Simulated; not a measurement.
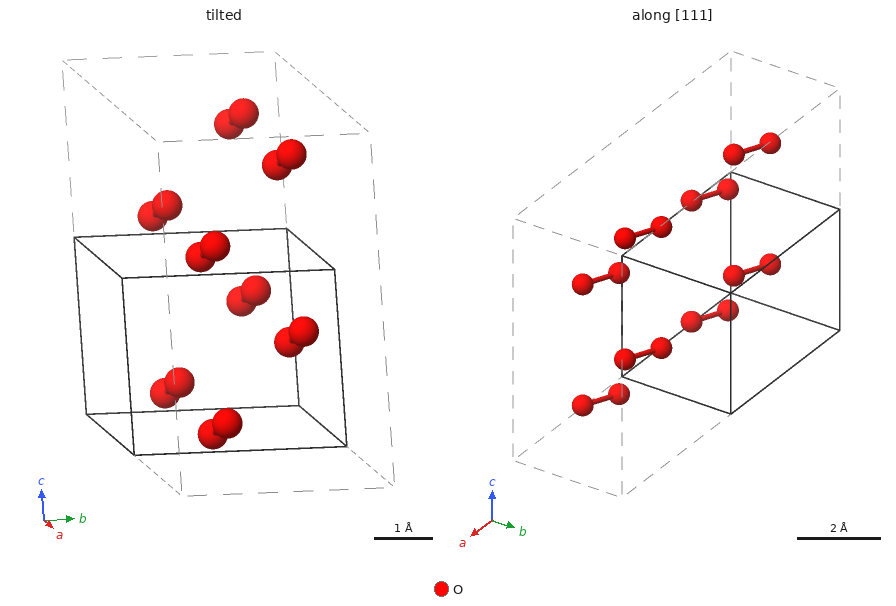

Structure drawing (ball-and-stick), viewed slightly off an axis and along [111]. A 2×1×2 array of cells is drawn; the conventional unit cell has the solid edges. Cell: a = 3.892 Å, b = 3.789 Å, c = 3.117 Å, α = 90.00°, β = 108.65°, γ = 90.00°.

- The element is oxygen.
- The structure has P2/c (No. 13) symmetry and a primitive monoclinic lattice.
- The cell holds four atoms.
- Each O has one O at about 1.2 Å.
- The bonds build separate O2 groups.

The initial geometry was a structure listed in the Materials Project. Earlier steps of the study may have refined or changed the cell and positions. The program was used for an electronic-structure calculation on it.

At this level of theory the cell isn't at rest (force components up to 1.2 eV/Å), so its distances can differ from those at equilibrium, the more so the softer the solid.

The PBE single point behind this (4 atoms in its input) took 1.8 s of wall time on one thread (processor not recorded). The program was a development build.
